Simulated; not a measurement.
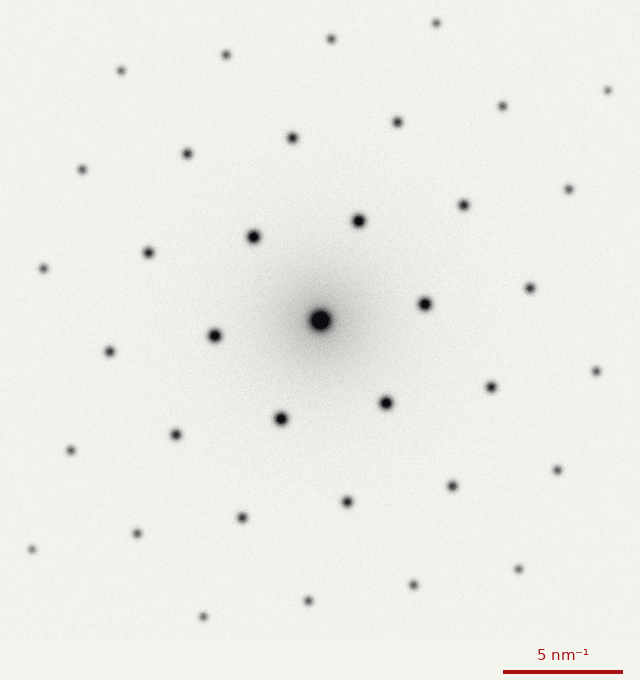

Kinematic zone-axis pattern, calculated for 300 keV electrons with B = 0.5 Å².

### Read the repeat vectors of the pattern off the scale bar.

The spots form a hexagonal net with both shortest vectors at d = 2.23 Å, 60.0° apart.

### What is the point symmetry of the pattern, intensities included?

6mm. Such a pattern arises along the three- or sixfold axis of a trigonal, hexagonal or cubic crystal.

### What was simulated?

This cannot be fixed from one zone alone; the pattern is [111] of W, space group Im-3m (No. 229), a = 3.15 Å. The net vectors are -1 1 0 and -1 0 1. Structure: the end point of a relaxation with the program, DFT, PBEsol, plane waves (420 eV) with PAW, scalar-relativistic.

Time and hardware: the PBEsol relaxation behind this took 8 s of wall time on one thread (processor not recorded). The program was a development build.
